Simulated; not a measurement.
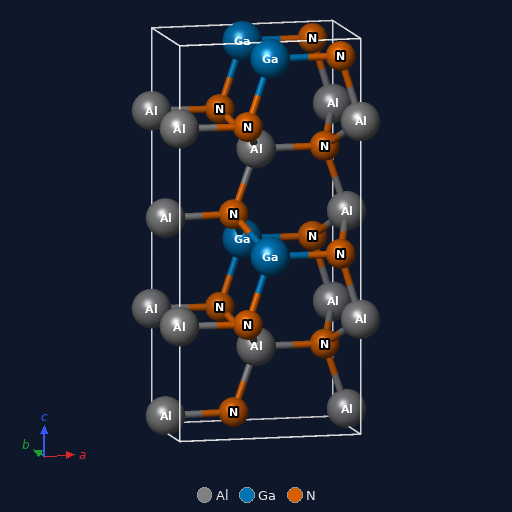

System: Al₃GaN₄, space group Pm (No. 6). The picture shows the cell.

Starting cell:
```
CELL_PARAMETERS angstrom
-5.04341 0.00000 -0.00011
0.00000 -3.13007 0.00000
-0.00647 0.00000 10.83598
ATOMIC_POSITIONS crystal
Al 0.49977 0.50000 0.70836
Al 0.49977 0.50000 0.20836
Al 0.99908 0.50000 0.04210
Al 0.99908 0.50000 0.54210
Al 0.99891 0.00000 0.79055
Al 0.99891 0.00000 0.29055
Ga 0.50058 0.00000 0.95780
Ga 0.50058 0.00000 0.45780
N 0.88883 0.00000 0.95786
N 0.88883 0.00000 0.45786
N 0.87755 0.50000 0.70828
N 0.87755 0.50000 0.20828
N 0.37488 0.50000 0.04480
N 0.37488 0.50000 0.54480
N 0.37681 0.00000 0.78785
N 0.37681 0.00000 0.28785
```

Method: rigid slide of a crystal across a plane by tilting cell vector c, one fault a cell, unrelaxed, by plane-wave density functional theory with PAW datasets, free energies less that of the undisturbed cell; scalar-relativistic. Level: PBEsol, no spin polarisation.

- wave cutoff: 420 eV
- k mesh: 5×7×2
- occupations: Gaussian
- smearing width: 0.05 eV
- k shift: (0, 0, 0) (mesh steps)
- start: relaxed
- height of the cut: 0 (fraction of cell vector c)
- slip vector: (0, 1) (multiples of cell vectors a and b)

The points at slip 0.6, 0.7, 0.8 and 0.9 follow from computed ones by symmetry.

Predict the fault energy and shear traction against slip. The slip takes the values 0.0, 0.1, 0.2, 0.3, 0.4, 0.5, 0.6, 0.7, 0.8, 0.9.

The highest fault energy among the points, a lower bound to the barrier to rigid slip along this vector, is 44300 mJ/m² at slip 0.5; no local minimum, hence no metastable fault, shows among the points. The shear traction goes from 0 GPa at slip 0.0 to −101 GPa at 0.9, not monotonically, with a high of 501 GPa at 0.3 and a low of −501 GPa at 0.7. The spacing at cut is 0.912 Å.

| slip (fraction of the slip vector) | fault energy (mJ/m²) | shear traction (GPa) |
| --- | --- | --- |
| 0.0 | 0.0 | 0 |
| 0.1 | 1463.1 | 101 |
| 0.2 | 7101.4 | 276 |
| 0.3 | 19375.5 | 501 |
| 0.4 | 35903.8 | 479 |
| 0.5 | 44292.4 | 0 |
| 0.6 | 35903.8 | −479 |
| 0.7 | 19375.5 | −501 |
| 0.8 | 7101.4 | −276 |
| 0.9 | 1463.1 | −101 |

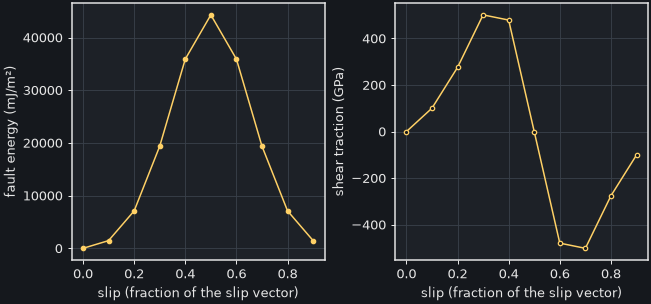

Note: atoms far too close at some points of the scan; odd k mesh can miss points on the zone edge.

Cost: 6 of the runs behind this (PBEsol single point; inputs of 16 atoms) needed 5.6 to 12 s of wall time each (median 9.1 s), on 2 threads of Intel Xeon 6975P-C (Granite Rapids). Launch command: `dft run input.yaml --threads 2 --pin off --max-ram 5120MiB --backend cpu --events-out ev --progress --plain --runs-dir out`. The hosts were shared with other jobs. The program was a development build.
